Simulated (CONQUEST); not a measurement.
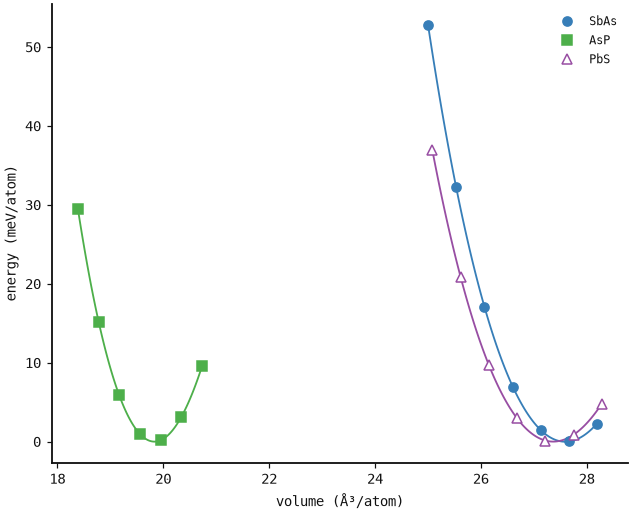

The picture above shows the energy against volume, with one curve for each compound, for AsP, PbS and SbAs (all in space group R3m (No. 160)).

Calculation (CONQUEST 1.3): DFT in numerical atomic orbitals with pseudopotentials, no spin polarisation; energies at scaled volumes of the given cell, shape and fractions fixed, counted from the fit's minimum, third-order Birch-Murnaghan fit. Level: PBE.

occupations Fermi–Dirac; smearing width 0.05 eV; potentials PseudoDojo NC PBE.

Settings that differ: SbAs: k mesh 6×3×2; AsP: k mesh 7×4×3; PbS: k mesh 6×4×3.

Give the values behind the plot as a table.

SbAs:
```tsv
volume (Å³/atom)	energy (meV/atom)
25.00	52.73
25.53	32.27
26.07	17.10
26.60	6.97
27.13	1.48
27.66	0.11
28.19	2.26
```

AsP:
```tsv
volume (Å³/atom)	energy (meV/atom)
18.39	29.52
18.78	15.13
19.17	5.89
19.56	1.01
19.95	0.15
20.34	3.12
20.73	9.62
```

PbS:
```tsv
volume (Å³/atom)	energy (meV/atom)
25.08	36.92
25.62	20.82
26.15	9.70
26.69	2.96
27.22	0.12
27.75	0.87
28.29	4.83
```

Caveats: spin-orbit coupling left out, heavy elements (PbS); the atomic fractions, and in a volume scan the shape, are frozen while scaling, which makes layered, chain and framework solids too stiff.

Timing: 3 timed runs behind this (PBE equation of state) took 9.1 to 16 min of wall time each, on one thread of various Intel Xeon processors. The hosts were shared with other jobs.
